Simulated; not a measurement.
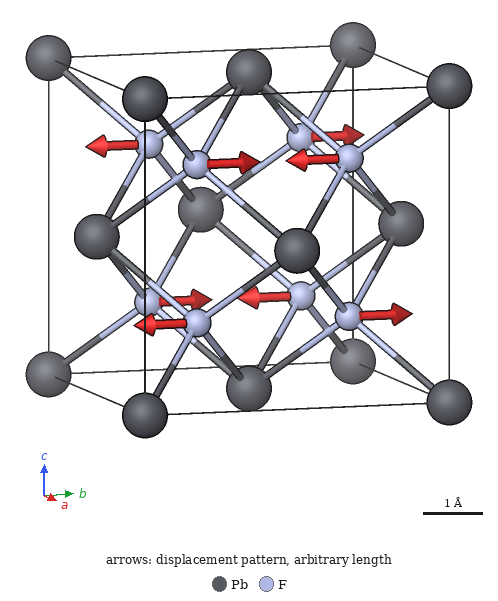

Phonons of solid PbF2 relaxed at 25 GPa, space group Fm-3m (No. 225), at the zone centre. The optical levels lie at 228 (×3), 354 (×3) cm⁻¹. One mode is drawn. The red arrows are the displacements of the atoms (eigenvector over the root of the mass), of arbitrary overall length and sign. The picture is a ball-and-stick view of the conventional cell (4 times the calculation's cell), seen slightly off an axis. Lengths and directions refer to the drawn axes.

The calculation used DFT LDA, scalar-relativistic, plane waves, PAW. Settings: plane-wave cutoff 420 eV; k-point mesh 8 × 8 × 8; occupations fixed; target pressure 25 GPa; no spin polarisation.

Frequencies are those without the non-analytic (LO–TO) term.

### To which level does it belong?

The level at 354 cm⁻¹. This is the T₂g mode (triply degenerate; one member of the set is drawn), the highest optical level, Raman-active by symmetry. The Pb atoms stay at rest; atoms of one kind move against one another, with no net shift of their sublattice.

Time and hardware: the LDA phonon run behind this needed 67 s (wall time) on one thread of Arm Neoverse N1, with a peak memory of 0.51 GiB. Launch command: `dft run input.yaml --threads 1 --pin off --max-ram 1228MiB --backend cpu --events-out ev --progress --plain --runs-dir out`. The host was shared, and the program was a development build.
